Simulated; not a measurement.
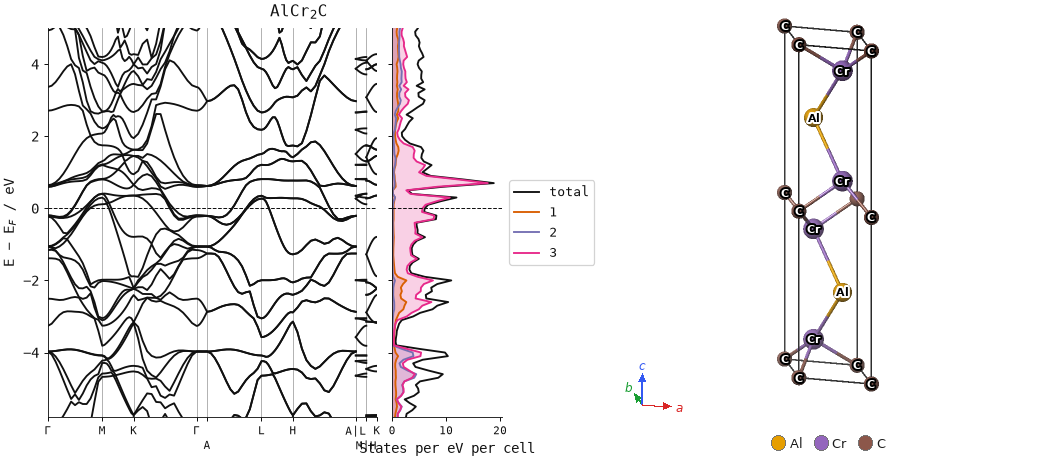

Band structure and density of states, beside the structure. Energies are counted from the Fermi level. The partial curves are projected on Löwdin-orthogonalised atomic shells.

Calculation on AlCr2C, space group P6_3/mmc, 8 atoms in the cell.

DFT PBE, scalar-relativistic, plane waves, PAW, no spin polarisation, 18×18×4 k mesh.

Question: Assign each number in the legend. The candidates: Al, C, Cr.

Answer: 1 is Al; 2 is C; 3 is Cr.

Question: Does this material conduct, going by its bands?

Answer: A metal: 6 bands cross the Fermi level along this path.

The run has no spin polarisation, so a magnetic state may lie lower.

Time and hardware: the PBE single point behind this needed 4.9 min of wall time on one thread of Intel Xeon at 2.5 GHz (Skylake/Cascade Lake). Shared host; development build.
